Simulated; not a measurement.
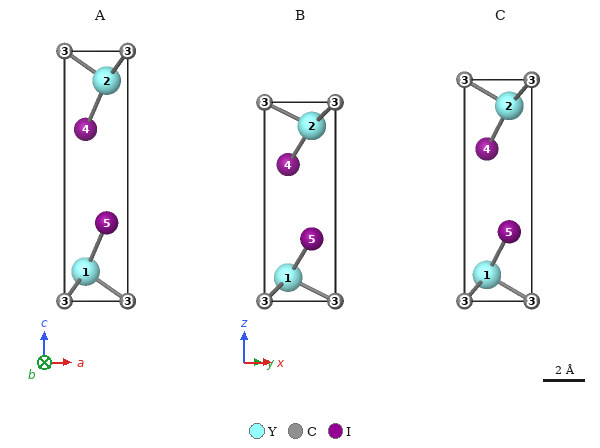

A scan of solid Y$_{2}$CI$_{2}$ (P-3m1): the ratio of the cell's length along z to its lengths across, counted as 1 for the reference, is changed at fixed volume (a c/a path), with the atoms kept at their fractional coordinates. x, y and z are the Cartesian axes of the input. A ball-and-stick model of the cell of the calculation, repeated 1 × 1 × 1 with one cell outlined, seen along the b axis.

Method: DFT PBE+D3(BJ), scalar-relativistic, plane waves, PAW. Settings: plane-wave cutoff 420 eV; k-point mesh 12 × 12 × 4; occupations gaussian; smearing width 0.05 eV; no spin polarisation. Energies (free energies at the smearing named) are counted from the cell as listed in its source, which wasn't relaxed.

Rank the frames from lowest to highest energy.

Answer. Lowest first: C (the relative ratio 1.00, 0.0 meV/atom), B (the relative ratio 0.85, 121.8 meV/atom), A (the relative ratio 1.20, 179.1 meV/atom). Over the whole scan: of the computed points the lowest is at the relative ratio 1.00, 0.0 meV/atom. The end points stand at 121.8 meV/atom (0.85) and 179.1 meV/atom (1.20). The unrelaxed reference is under a pressure of −1.8 GPa. The distortion keeps the space group P-3m1. At the relative ratio 1.20 the cell of the drawing goes a 3.878 → 3.650 Å, b 3.878 → 3.650 Å, c 11.069 → 12.500 Å. The band gap on the mesh, 0.54 eV in the reference, closes at 1.20.

Run times: 5 of the runs behind this (PBE+D3(BJ) single point; inputs of 5 atoms) took 14 to 16 s of wall time each (median 14 s), on one thread (processor not recorded). Launch command: `dft run input.yaml --threads 1 --pin off --max-ram 1228MiB --backend cpu --events-out ev --progress --plain --runs-dir out`. The program was a development build.
